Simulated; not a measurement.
System: cubic perovskite-type RbCaH₃, space group Pm-3m, 5 atoms in the cell, relaxed with r2SCAN; cubic a = 4.517 Å. Starting point: PBE, built-in PAW set, no spin polarisation, no spin-orbit coupling, 4×4×4 k mesh, 420 eV cutoff, fixed occupations. Many-body step: G0W0 with empty bands 275, screening cutoff 120 eV and frequency treatment contour deformation.

In PBE the smallest gap over these k points is 3.27 eV, with direct gaps of 3.27 eV at M, 4.75 eV at R and 5.90 eV at X.

Question: What does G0W0 give?

Answer: Over the k points that were corrected, the smallest gap goes from 3.27 eV in PBE (direct at M) to 5.71 eV in G0W0 (direct at M to within 0.02 eV), a change of +2.44 eV (+75 %). Counted from the valence top, the lowest empty level moves by +2.44 eV at M, +2.82 eV at R and +3.29 eV at X; over the 10 points that were corrected the shifts run from +2.44 to +3.44 eV: a spread of 1.00 eV on a mean of 2.84 eV, so one scissor shift doesn't describe this level. Only two empty levels a point were corrected, so a higher one could drop under them. The top filled level also moves against the valence top, by +0.15 eV at X. The quasiparticle weight (renormalisation factor) lies between 0.76 and 0.82 for the top filled and first empty levels.

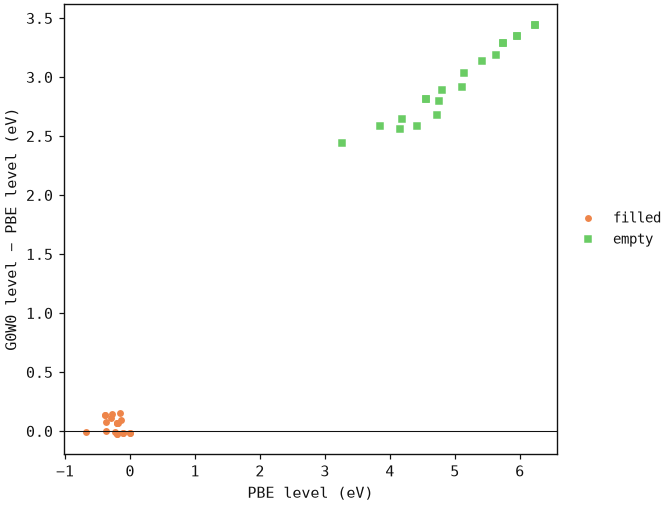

Change of each level from PBE to G0W0 against its PBE energy, both sets counted from their own valence top.

```csv
k point,PBE direct gap (eV),G0W0 direct gap (eV)
M,3.27,5.72
R,4.75,7.59
X,5.90,9.04
```

Bands, cutoffs and mesh are finite, so these values aren't at the basis limit.
